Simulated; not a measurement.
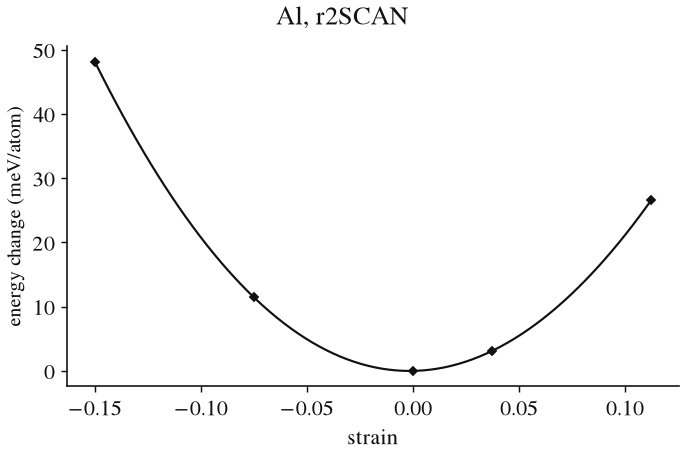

The figure shows the energy change against strain for Al, space group P6_3/mmc (No. 194).

Structure:
```
CELL_PARAMETERS angstrom
2.80809 0.00000 0.00000
-1.40404 2.43187 0.00000
0.00000 0.00000 4.68908
ATOMIC_POSITIONS crystal
Al 0.66667 0.33333 0.75000
Al 0.33333 0.66667 0.25000
```

How it was computed, with an electronic-structure code: homogeneous strain of a crystal along one Voigt pattern with engineering shear, fractional coordinates fixed, by plane-wave density functional theory with PAW datasets, free energies less that of the undisturbed cell, pressure positive in compression; scalar-relativistic. Level: r2SCAN, no spin polarisation.

```
       setting                                                          value
   wave cutoff                                                         500 eV
        k mesh                                                       24×24×14
   occupations                                                       Gaussian
smearing width                                                        0.15 eV
       k shift                                         (0, 0, 0) (mesh steps)
         start                                                        relaxed
strain pattern  (0, 0, 0, 0, 0, 1) (xx yy zz yz xz xy with engineering shear)
```

From this curve and the settings, what does the calculation give for the tensile stress summed over the strain pattern and pressure at the same points?

The tensile stress summed over the strain pattern rises from −6.5 GPa at strain −0.1500 to 4.8 GPa at 0.1125, and changes sign near 0.000. The pressure goes from 2.338 GPa at strain −0.1500 to 1.314 GPa at 0.1125, not monotonically, with a low of 0.079 GPa at 0.0000.

| strain | tensile stress summed over the strain pattern (GPa) | pressure (GPa) |
| --- | --- | --- |
| −0.1500 | −6.5 | 2.338 |
| −0.0750 | −3.0 | 0.603 |
| 0.0000 | 0.0 | 0.079 |
| 0.0375 | 1.5 | 0.191 |
| 0.1125 | 4.8 | 1.314 |

Cost: 5 of the runs behind this (r2SCAN single point; inputs of 2 atoms) took 16 to 47 s of wall time each (median 45 s), on 1 to 2 threads of Intel Xeon at 2.5 GHz (Skylake/Cascade Lake) or Intel Xeon at 2.7 GHz. Launch command of the longest: `dft run input.yaml --threads 1 --pin off --max-ram 2560MiB --backend cpu --events-out ev --progress --plain --runs-dir out`. The hosts were shared, and the program was a development build.
